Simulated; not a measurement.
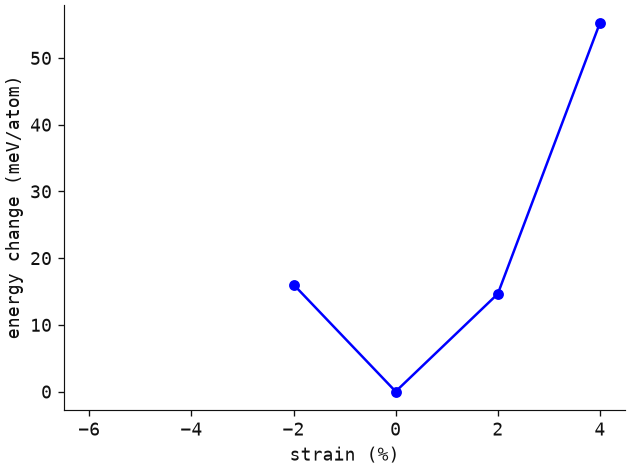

The figure shows the energy change against strain for Hf₃N₂, space group R-3m (No. 166).

Cell as given: a = 8.015 Å, b = 8.015 Å, c = 8.015 Å, α = 23.22°, β = 23.22°, γ = 23.22°; 5 atoms.

Method: energy, stress and cell of a relaxed crystal along a series of strains, atoms and what the cell freedom names relaxed within the symmetry; plane waves with PAW datasets, Γ-centred k mesh; energies extrapolated to zero smearing. Level: PBE, no spin polarisation.

wave cutoff 420 eV; k mesh 12×12×12; occupations Gaussian; smearing width 0.1 eV; strain kind biaxial in the ab plane; cell freedom length and tilt of c free.

The points at strain −6 % and −4 % are left out of the plot. What values does the calculation give there?

| strain (%) | energy change (meV/atom) |
| --- | --- |
| −6 | 150 |
| −4 | 66 |

Run times: 6 timed runs behind this (inputs of 5 atoms) needed 19 s to 4.7 min of wall time each (median 4.2 min), on one thread of AMD EPYC 9R45 (Zen 5) or Intel Xeon 6975P-C (Granite Rapids). The hosts were shared with other jobs. The program was a development build.
